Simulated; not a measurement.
Single-point calculation of Rh (part 1 of 2)

System: Rh (slab, 16 atoms in the cell).
Method: DFT PBE+D3(BJ), scalar-relativistic, plane waves, PAW, no spin polarisation.

The structure derives from an entry of the Crystallography Open Database. It belongs to a series of runs on one base structure; here: the slab at its places in the relaxed adsorbed structure. Figures and captions count atoms from 1; the log counts them from 0 in places.

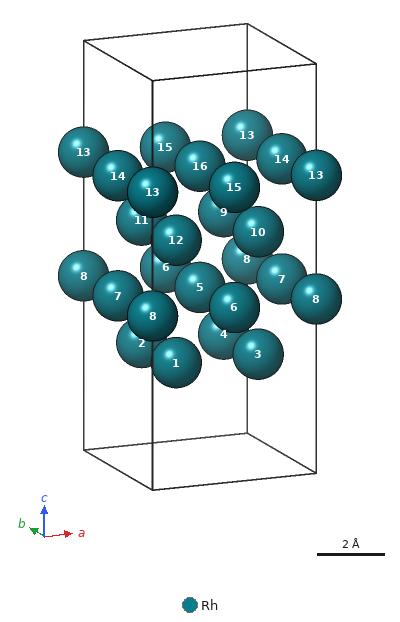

Figure 1. The structure (spheres-only view of the cell of the calculation, with the vacuum cut short, seen slightly off an axis; atoms are numbered from 1 in the order of the input). An atom can appear more than once, as a periodic image.

## Input
```yaml
crystal:
  lattice:
    - [5.3647950069, 0.0, 0.0]
    - [0.0, 5.3647950069, 0.0]
    - [0.0, 0.0, 24.0834243936]
  atoms:
    - { symbol: Rh, position: [0.25, 0.25, 0.3321786748] }
    - { symbol: Rh, position: [0.25, 0.75, 0.3321786748] }
    - { symbol: Rh, position: [0.75, 0.25, 0.3321786748] }
    - { symbol: Rh, position: [0.75, 0.75, 0.3321786748] }
    - { symbol: Rh, position: [0.5, 0.5, 0.4109358081] }
    - { symbol: Rh, position: [0.5, 0.0, 0.4109358081] }
    - { symbol: Rh, position: [0.0, 0.5, 0.4109358081] }
    - { symbol: Rh, position: [0.0, 0.0, 0.4109358081] }
    - { symbol: Rh, position: [0.7507401043, 0.7507346805, 0.4904053462] }
    - { symbol: Rh, position: [0.7508777253, 0.2492669268, 0.4903988847] }
    - { symbol: Rh, position: [0.2492612237, 0.7508837123, 0.4903982852] }
    - { symbol: Rh, position: [0.2491182433, 0.2491125271, 0.4903900674] }
    - { symbol: Rh, position: [0.0003237037, 0.0002990107, 0.5707879154] }
    - { symbol: Rh, position: [5.58804e-05, 0.4998235411, 0.5662239137] }
    - { symbol: Rh, position: [0.4998092759, 5.19874e-05, 0.5662236564] }
    - { symbol: Rh, position: [0.5002278246, 0.500210605, 0.5675886549] }
basis:
  ecutwfc: 420
kpoints:
  mp_grid: { grid: [4, 4, 1] }
hamiltonian:
  xc: pbe
  dispersion: d3bj
scf:
  occupations: { method: gaussian, width: 0.1 }
output:
  forces: true
  eigenvalues: true
  write_density: true
  volumetric_format: npy
efield:
  axis: 3
  dipole_correction: true
  ramp_width: 0.04
```

Machine: 4 threads of Intel Xeon (Sapphire Rapids), 32 GiB of memory available, shared host.

Launched with:
```bash
dft run input.yaml --threads 4 --pin off --max-ram 10240MiB --backend cpu --events-out ev --progress --plain --runs-dir out
```

## The program's output
```
Warning: at least one further symmetry operation maps every atom of the structure, as the run holds it, onto an atom to within 3.22e-5 (fractional), and is not used: no operation is sought that the atoms, as the run holds them, miss by more than 2.00e-5, twice crystal.symmetry.tolerance (1.0e-5). The run uses 1 unitary operations. The run imposes no operation that its atoms and lattice do not hold. Figures that only the operations left out would make equal are not made equal, and some can differ by far more than the structure misses those operations by: interpolated phonon frequencies and what the tetrahedron methods give by atom among them (crystal.symmetry.tolerance lists what is known). If the more symmetric structure is meant (of a frozen-density pass: in the run whose state it reads), write the positions to more decimals or symmetrise them. If the atoms are displaced on purpose, the operation is rightly left out
Engine: dft, x86_64-unknown-linux-gnu
Pseudopotentials: kind: paw
Pseudopotential: Rh, paw, valence charge 17, recommended cutoff 420 eV (normal), Rh.paw
Functional definition: PBE
  parameter kappa = 0.804
  parameter beta = 0.06672455060314922
  exchange = pbe_x(kappa = kappa, mu = beta*pi^2/3)
  correlation = pbe_c(beta = beta)
Crystal: 16 atoms, lattice volume = 693.146 Å³
Basis set: ecut = 420 eV, 13457 PW (Γ), exchange–correlation on 72×72×324 points (8 copies of the dense FFT grid, shifted against one another)
Bands: 164, of which v1, the nominal top of the filled ones, is band 136 counted from 1 (135 counted from 0)
Symmetry: 1 space group operations
Space group: P1 (ITA 1), of the structure as read, at distance tolerance 8.8e-5 Å
k-points: 10 of 16 (time reversal used)
Non-local potential: Rh, projectors of the file, l = 0: 3, l = 1: 2, l = 2: 2, l = 3: 1
PAW form: soft (Blöchl's): semilocal exchange-correlation on the pseudo side does not see the compensation charge
PAW one-centre angular grid: Rh, 590 points (default); XC on 64 Gauss nodes
Initial density: superposition of atomic densities (neutral atoms: chi_scale 0, normalization atom), corrected by the library's trained network
Initial wavefunctions: pseudopotential atomic-orbital guess
Functional: x = pbe(κ = 0.804, μ = 0.2195149727645171), c = pbe(β = 0.06672455060314922)
SCF iter   1: F=—  HF=-102444.736928 eV  |F-HF|=—  |Δ(HF+E_count)|=         —  Δρ=7.62e-3  dr2=1.21e0  ethr=1.77e-3  p=0.005 e·Å  D=1.32e-3 V/Å  ΔV_dip=-0.03 eV  dr2_dipole=1.55e-4  V_vac-E_F(+/−)=4.72/4.76 eV  ⟨swp⟩=7.8  Hψ=6703  notcnv=0  defer=26
efield: sawtooth ramp at fractional position 0.9315 (placed from the atoms, in the widest stretch of the axis that holds none; the zero of the levels goes with the place), width 0.0400; the density the first Hamiltonian is built on has a dipole p = 0.005 e·Å; the dipole correction subtracts the counter field D = 1.32e-3 V/Å, which shifts the + side's vacuum level by -0.03 eV against the − side's; the planar-averaged density in the ramp window peaks in size at 4.9e-6 e/Å³
preconditioner: auto → LDOS  [metal: Δε(μ)=0.049 eV  Ē_g=5.221 eV  σ=0.100 eV  W_gap=0.26  n_scr=128 (ndim 8)  ℏωp=16.9 eV  f_vac=0.619  D(μ)=25.43/eV (n_scr^D=182)  β→1.0]
SCF iter   2: F=—  HF=-102444.702573 eV  |F-HF|=—  |Δ(HF+E_count)|=   3.44e-2  Δρ=5.76e-3  dr2=2.19e-1  ethr=4.45e-4  p=0.002 e·Å  D=5.26e-4 V/Å  ΔV_dip=-0.01 eV  dr2_dipole=1.45e-3  V_vac-E_F(+/−)=5.08/5.09 eV  ⟨swp⟩=2.0  Hψ=2462  notcnv=0  defer=122
SCF iter   3: F=—  HF=-102444.682747 eV  |F-HF|=—  |Δ(HF+E_count)|=   1.98e-2  Δρ=2.02e-3  dr2=5.31e-2  ethr=8.05e-5  p=0.003 e·Å  D=6.97e-4 V/Å  ΔV_dip=-0.02 eV  dr2_dipole=6.68e-6  V_vac-E_F(+/−)=5.02/5.04 eV  ⟨swp⟩=2.0  Hψ=2370  notcnv=0  defer=122
SCF iter   4: F=—  HF=-102444.677114 eV  |F-HF|=—  |Δ(HF+E_count)|=   5.63e-3  Δρ=8.63e-4  dr2=4.45e-3  ethr=1.95e-5  p=0.002 e·Å  D=5.36e-4 V/Å  ΔV_dip=-0.01 eV  dr2_dipole=1.28e-6  V_vac-E_F(+/−)=5.07/5.08 eV  ⟨swp⟩=2.3  Hψ=2217  notcnv=0  defer=122
SCF iter   5: F=—  HF=-102444.676525 eV  |F-HF|=—  |Δ(HF+E_count)|=   5.89e-4  Δρ=1.71e-4  dr2=7.91e-4  ethr=1.64e-6  p=0.002 e·Å  D=4.81e-4 V/Å  ΔV_dip=-0.01 eV  dr2_dipole=2.47e-6  V_vac-E_F(+/−)=5.09/5.10 eV  ⟨swp⟩=2.2  Hψ=2206  notcnv=0  defer=122
SCF iter   6: F=—  HF=-102444.676624 eV  |F-HF|=—  |Δ(HF+E_count)|=   9.86e-5  Δρ=3.54e-5  dr2=3.39e-5  ethr=2.91e-7  p=0.002 e·Å  D=4.22e-4 V/Å  ΔV_dip=-0.01 eV  dr2_dipole=1.24e-7  V_vac-E_F(+/−)=5.10/5.11 eV  ⟨swp⟩=2.2  Hψ=2229  notcnv=0  defer=122
SCF iter   7: F=—  HF=-102444.677079 eV  |F-HF|=—  |Δ(HF+E_count)|=   4.55e-4  Δρ=1.94e-5  dr2=3.86e-6  ethr=1.25e-8  p=0.002 e·Å  D=3.99e-4 V/Å  ΔV_dip=-0.01 eV  dr2_dipole=5.40e-8  V_vac-E_F(+/−)=5.11/5.12 eV  ⟨swp⟩=2.6  Hψ=2837  notcnv=0  defer=100
SCF iter   8: F=—  HF=-102444.677082 eV  |F-HF|=—  |Δ(HF+E_count)|=   3.16e-6  Δρ=1.09e-5  dr2=6.37e-7  ethr=1.42e-9  p=0.001 e·Å  D=3.88e-4 V/Å  ΔV_dip=-0.01 eV  dr2_dipole=1.38e-9  V_vac-E_F(+/−)=5.11/5.12 eV  ⟨swp⟩=2.2  Hψ=2236  notcnv=0  defer=96
SCF iter   9: F=-102444.677082 eV  HF=-102444.677082 eV  |F-HF|=2.03e-7  |Δ(HF+E_count)|=   3.32e-7  Δρ=2.50e-6  dr2=5.23e-8  ethr=3.68e-11  p=0.001 e·Å  D=3.87e-4 V/Å  ΔV_dip=-0.01 eV  dr2_dipole=4.19e-9  V_vac-E_F(+/−)=5.11/5.12 eV  ⟨swp⟩=14.3  Hψ=8825  notcnv=0
SCF 1 converged in 9 iterations: F = -102444.677082 eV  dr2 = 5.23e-8
  greatest PAW one-centre occupation: 1.000 electrons in one spin orbital (limit 2), on the Rh atom at site 11 (counted from 0), in its partial waves of l = 0
```

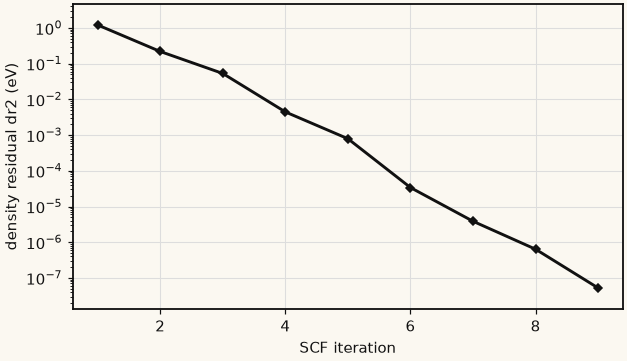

Figure 2. Convergence of the self-consistent field: density residual dr2 against the SCF iteration. The residual falls at every step.

```
SCF converged after 9 iterations
Free energy (F): -102444.677082 eV
Harris-Foulkes:  -102444.677082 eV  (|F-HF|=2.03e-7)
Internal energy: -102444.539807 eV  (E = F + TS)
E sigma→0 (E₀):  -102444.608445 eV
Entropy (-TS):   -0.137276 eV (-8.580 meV/atom)
Fermi energy:    3.624038 eV
Dipole field:    D = 0.000340 V/Å  (p = 0.001302 e·Å, saw-weighted, corrected)
Work function:   Φ+ = 5.1097 eV   Φ− = 5.1179 eV
Levels:          The Fermi level and band energies are counted from a zero that moves with the ramp; work functions are not
--- Per-component energies (eV) ---
  E_band       = -6378.049721
  E_kinetic    = 9160.172899
  E_local      = -471586.017935  (includes V_loc(G=0)·N_el)
  E_nonlocal   = 5690.728119
  E_hartree    = 229571.155537
  E_xc         = -3536.505925
  E_vxc        = -4437.670525  (∫ρ·V_xc dr)
  E_paw        = -57396.949685  (= ΣΔE_a)
  E_vpaw       = -4347.573349  (= ΣTr[D̂ρ^β])
  E_aug_tail   = 0.013601  (compensation charges beyond the density's cutoff)
  E_efield     = 0.000000  (sawtooth field / dipole correction)
  E_vefield    = 0.002624  (∫n·V_field dr)
  E_ewald      = 185660.147523
  E_disp       = -7.283940  (pairwise vdW)
  E_smearing   = -0.137276  (= −TS)
  E_closure    = 0.000000  (closes the sum)
  Σ components = -102444.677082   (vs F -102444.677082, Δ=0.00e0)
--- Forces (eV/Å), atoms counted from 1 ---
  atom   1  Rh     0.00101234     0.00098904     0.34451909
  atom   2  Rh     0.00161235    -0.00101493     0.34445566
  atom   3  Rh    -0.00104097     0.00163908     0.34444894
  atom   4  Rh    -0.00164899    -0.00167305     0.34433112
  atom   5  Rh    -0.00101936    -0.00094096    -0.23156289
  atom   6  Rh     0.00178900     0.00096835    -0.37348281
  atom   7  Rh     0.00104566     0.00165518    -0.37347893
  atom   8  Rh    -0.00165177    -0.00152510    -0.32838526
  atom   9  Rh     0.00570819     0.00615546     0.04565018
  atom  10  Rh    -0.00887510    -0.00342512     0.04377552
  atom  11  Rh    -0.00273985    -0.00962473     0.04364812
  atom  12  Rh     0.01202550     0.01253735     0.04224771
  atom  13  Rh    -0.01451113    -0.01340863    -0.54094368
  atom  14  Rh     0.00236665     0.01351156     0.19280178
  atom  15  Rh     0.01460918     0.00217404     0.19286940
  atom  16  Rh    -0.00868131    -0.00801727    -0.09086004
  max |Σ_I F_I| component: 3.39e-5 eV/Å
--- Band table (eV; the first three rows and the last of 10) ---
  k-point 0: bands = ["-75.2992", "-75.2362", "-75.2362", "-75.2150", "-75.1988", "-75.1977", "-75.1897", "-75.1555", "-74.6040", "-74.5893", "-74.5513", "-74.5294", "-74.5142", "-74.5142", "-74.4756", "-74.4681", "-43.4419", "-43.4334", "-43.4096", "-43.4095", "-43.3973", "-43.3973", "-43.3538", "-43.1953", "-43.1953", "-43.1084", "-43.1083", "-43.0902", "-43.0808", "-43.0799", "-43.0509", "-43.0298", "-42.9977", "-42.9977", "-42.9102", "-42.9080", "-42.8652", "-42.8652", "-42.8605", "-42.8605",
      "-42.6777", "-42.6777", "-42.6518", "-42.6518", "-42.6402", "-42.6399", "-42.6305", "-42.6305", "-42.3488", "-42.3342", "-42.3275", "-42.3275", "-42.2987", "-42.2894", "-42.2886", "-42.2886", "-42.2796", "-42.2796", "-42.2667", "-42.2667", "-42.2630", "-42.2624", "-42.2512", "-42.2471", "-3.6673", "-2.4397", "-2.2828", "-2.2371", "-2.0722", "-2.0605", "-2.0605", "-2.0540", "-2.0286", "-1.8690", "-1.8561", "-1.8561", "-1.4047", "-1.1973", "-1.1009", "-1.0548",
      "-0.8124", "-0.7748", "-0.7748", "-0.7607", "-0.4278", "-0.4278", "-0.1367", "0.2569", "0.2603", "0.2604", "0.2647", "0.4040", "0.6185", "0.6185", "0.6412", "0.6440", "0.8089", "0.8127", "0.8127", "0.8677", "0.9344", "0.9344", "1.3913", "1.4289", "1.4437", "1.4438", "1.6010", "1.6010", "1.7574", "1.8559", "1.8559", "1.8829", "1.9864", "2.0597", "2.0597", "2.3511", "2.5501", "2.8301", "3.0394", "3.0568",
      "3.3127", "3.3127", "3.3201", "3.3670", "3.3781", "3.3784", "3.3796", "3.3912", "3.4167", "3.4861", "3.4861", "3.6649", "3.6649", "3.9046", "3.9143", "4.0596", "4.0799", "4.0799", "4.0818", "4.0988", "4.2593", "4.3840", "4.3841", "4.5674", "4.5826", "4.6129", "5.1202", "5.1727", "5.5139", "5.5510", "5.5510", "5.5784", "6.1414", "6.5393", "6.5406", "6.5410", "6.5792", "8.2338", "8.2338", "8.6371",
      "8.7433", "9.3361", "9.4422", "9.4422"]
```

Timing: the PBE+D3(BJ) single point behind this (16 atoms in its input) took 29 s of wall time on 4 threads of Intel Xeon Platinum 8488C (Sapphire Rapids). The machine was shared, so the time is rough. The program was a development build.
